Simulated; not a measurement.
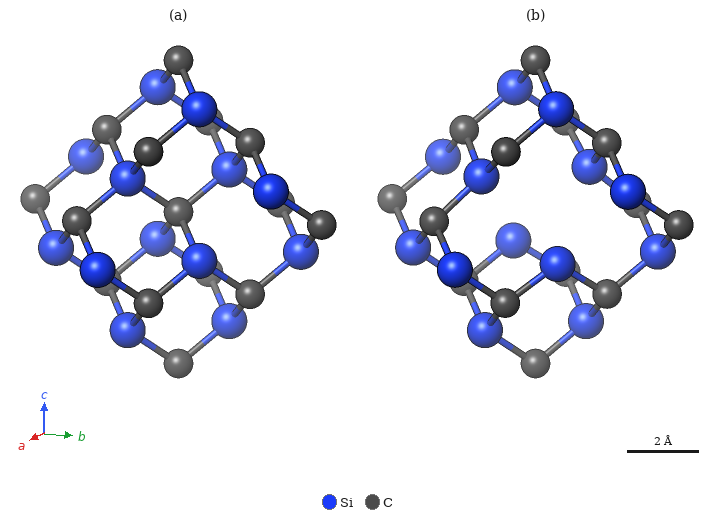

Left: perfect SiC. Right: the same region with one point defect, after relaxing the atoms in a supercell of 32 sites. A ball-and-stick model of the atoms within 4.6 Å of one point, in a slice 5.0 Å thick across the line of sight, seen slightly off an axis.

Computed with DFT PBE, scalar-relativistic, plane waves, PAW. Set-up: plane-wave cutoff 420 eV; k-point mesh 2 × 2 × 2; occupations gaussian; smearing width 0.01 eV; mesh shifted by (0.5, 0.5, 0.5); no spin polarisation. The cell is small and the k-mesh coarse, so the numbers are rough. A uniform background neutralises the charged cell. The axes drawn are those of the host's conventional cell.

### Which defect is it?

A carbon atom is taken out (a vacancy).

The charge state of the cell is +2.

### What does the relaxation do around it?

Around the empty C site the host had 4 Si at 1.90 Å; after relaxation the nearest atoms are 4 Si at 2.02 Å. Of the host's atoms, a silicon atom moves furthest from its site, by 0.12 Å.

Wall-clock times, where recorded: PBE single point (32 atoms), 2.5 s; PBE relaxation (31 atoms), 12 s. They ran on 4 threads of Arm Neoverse V1. Each time covers all that its run computed. The machines were shared, and the program was a development build.
